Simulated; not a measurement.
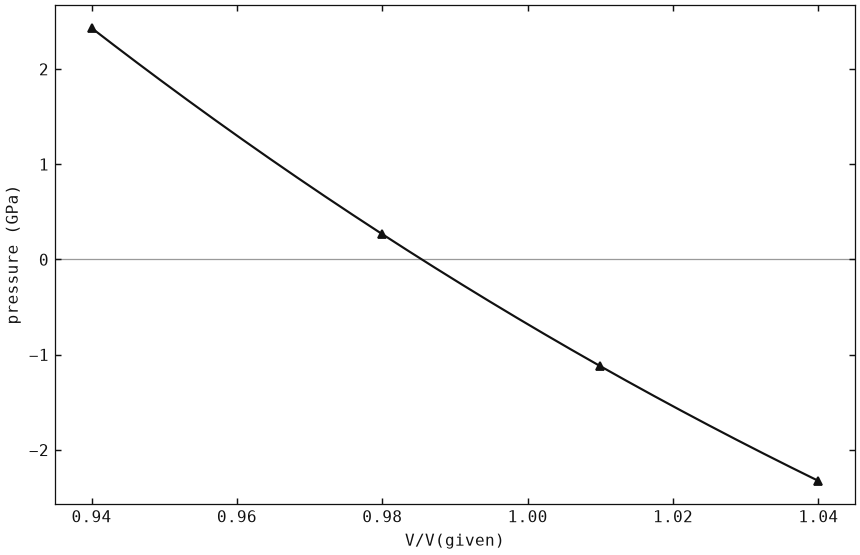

The plot gives the computed pressure against V/V(given) for YCl, space group R-3m (No. 166).

The given structure:
```
Y Cl
1.0
     1.87620    1.08320    9.17500
    -1.87620    1.08320    9.17500
     0.00000   -2.16640    9.17500
Y Cl
2 2
Cartesian
  0.0000 0.0000 5.9682
  0.0000 0.0000 21.5568
  0.0000 0.0000 10.6880
  0.0000 0.0000 16.8370
```

Calculation: periodic Kohn-Sham DFT of a crystal at fixed atoms, scaled to the stated factor times the given cell; pressure positive in compression. Level: PBEsol.

- method: frozen-core PAW
- relativity: scalar
- k mesh: 8×8×8
- occupations: Fermi–Dirac
- smearing width: 0.02 eV
- wave cutoff: 420 eV
- PAW set: soft_2

V(given) is 27.97 Å³/atom.

From this curve and the settings, what does the calculation give for the largest field gradient Vzz at the same points?

The largest field gradient Vzz rises from −3.609 1e21 V/m² at V/V(given) 0.94 to −3.359 1e21 V/m² at 1.04.

```csv
V/V(given),largest field gradient Vzz (1e21 V/m²)
0.94,-3.609
0.98,-3.591
1.01,-3.491
1.04,-3.359
```

Note: PAW files made with PBE; no gap: field gradients move with the k mesh; the atomic fractions, and in a volume scan the shape, are frozen while scaling, which makes layered, chain and framework solids too stiff.

Cost: 4 timed runs behind this (inputs of 4 atoms) needed 9.1 to 13 s of wall time each, on one thread of Arm Neoverse V2. Launch command: `dft run input.yaml --threads 1 --pin off --max-ram 4096MiB --backend cpu --events-out ev --progress --plain --runs-dir out`. The hosts were shared with other jobs. The program was a development build.
